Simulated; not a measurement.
# La2Co2Se2O3: what the fields show

Input file:

```
crystal:
  lattice:
    - [-2.03722589, 2.03722589, 9.2226892]
    - [2.03722589, -2.03722589, 9.2226892]
    - [2.03722589, 2.03722589, -9.2226892]
  atoms:
    - { symbol: La, position: [0.68344, 0.68344, 0.0] }
    - { symbol: La, position: [0.31656, 0.31656, 0.0] }
    - { symbol: Co, position: [0.0, 0.5, 0.5], spin: 2.53 }
    - { symbol: Co, position: [0.5, 0.0, 0.5], spin: 2.53 }
    - { symbol: Se, position: [0.09516, 0.09516, 0.0], spin: 0.24 }
    - { symbol: Se, position: [0.90484, 0.90484, 0.0], spin: 0.24 }
    - { symbol: O, position: [0.25, 0.75, 0.5] }
    - { symbol: O, position: [0.75, 0.25, 0.5] }
    - { symbol: O, position: [0.5, 0.5, 0.0], spin: 0.41 }
basis:
  ecutwfc: 420
kpoints:
  mp_grid: { grid: [10, 10, 10] }
hamiltonian:
  xc: pbesol
scf:
  occupations: { method: gaussian, width: 0.05 }
  lower_state_search: "off"
output:
  forces: true
  stress: true
  eigenvalues: true
  populations: true
  write_density: true
  write_potential: true
  elf: true
  volumetric_format: npy
magnetization:
  spin_polarized: true
relax:
  adjacent_minimum: "off"
  f_tol: 0.005
  max_steps: 80
  cell: { stress_tol: 0.05 }
```

Command:

```sh
dft run input.yaml --threads 8 --pin off --max-ram 14336MiB --backend cpu --events-out ev --progress --plain --runs-dir out
```

Below, planes, directions and counts refer to the conventional cell (a = 3.99 Å, b = 3.99 Å, c = 18.15 Å, α = 90.00°, β = 90.00°, γ = 90.00°).

The fields are those of the run's last geometry, not of the input's.

Space group I4/mmm; spin-polarised.

Method: DFT PBEsol, scalar-relativistic, plane waves, PAW.

In a PAW calculation such maps are meaningful between the atoms, not at the nuclei.

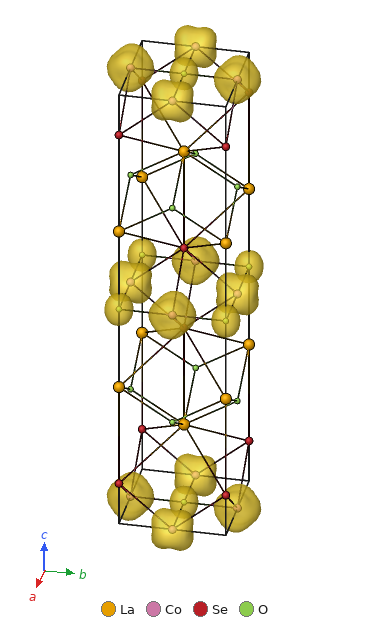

Figure 1. Isosurface of the spin density at +0.15 e/Å³ (yellow), seen at an oblique angle. Sticks mark near contacts.

Question: Which atoms carry the moments, and with what signs?

Answer: The spin density sits on Co: +2.2 μB (×4) in one cell of 18 atoms, with smaller moments on other sites: Se (up to +0.21 μB) and O (up to +0.34 μB): parallel moments (a ferromagnetic arrangement) in this solution. The cell of the calculation (9 atoms) carries 5.8 μB of net spin moment.

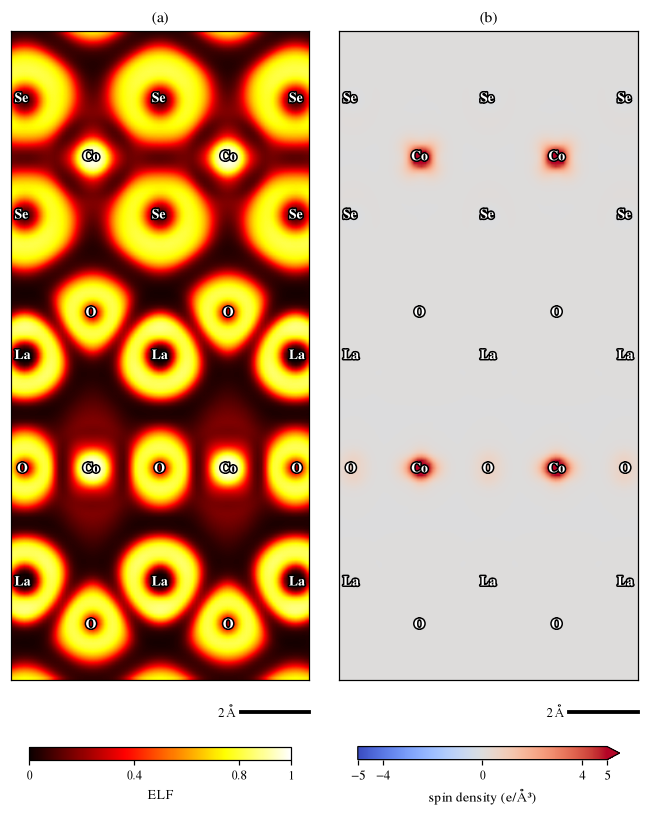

Figure 2. (a) ELF; (b) magnetisation density (up minus down) on the (010) plane of the conventional cell.

Question: Read the bonding off the picture.

Answer: Atoms in the plane: La, Co, Se and O. Co–O (2.00 Å): the ELF peaks at about 0.80 in the valence shell of O, 0.6 Å from its nucleus, and is about 0.15 at the midpoint: no localised pair shows between them. La–O (2.35 Å): the ELF is about 0.30 at the midpoint; no localised pair shows between them. Co–Se (2.62 Å): the ELF is about 0.45 at the midpoint. The features right at La and Co lie inside the PAW spheres, where the map follows smoothed inner orbitals and isn't to be read closely.

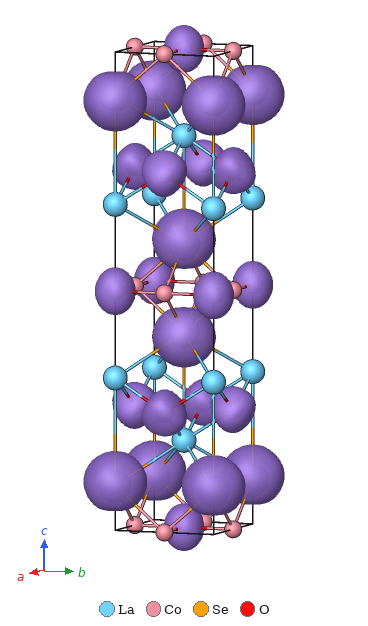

Figure 3. Isosurface of the ELF at 0.7 (purple), seen slightly off an axis. Core shells and regions of very low density are left out. Sticks mark near contacts.

Question: Identify the bonds, lone pairs and shells in this picture.

Answer: The surface consists of six regions wrapped around O (the valence shell of each) and four regions wrapped around Se (the valence shell of each), counted in one cell of 18 atoms. Any copies at cell faces, edges or corners count once.

Question: Does the calculation give a band gap?

Answer: It has no gap at the Fermi level in this calculation; for some compounds with open d or f shells that is a failure of the functional, or of the magnetic order tried, and not a property.

Cost: the PBEsol cell relaxation behind this (9 atoms in its input) took 4.4 min of wall time on 8 threads of Arm Neoverse V2, with a peak memory of 1.9 GiB. The host was shared, so the time is rough. The program was a development build.
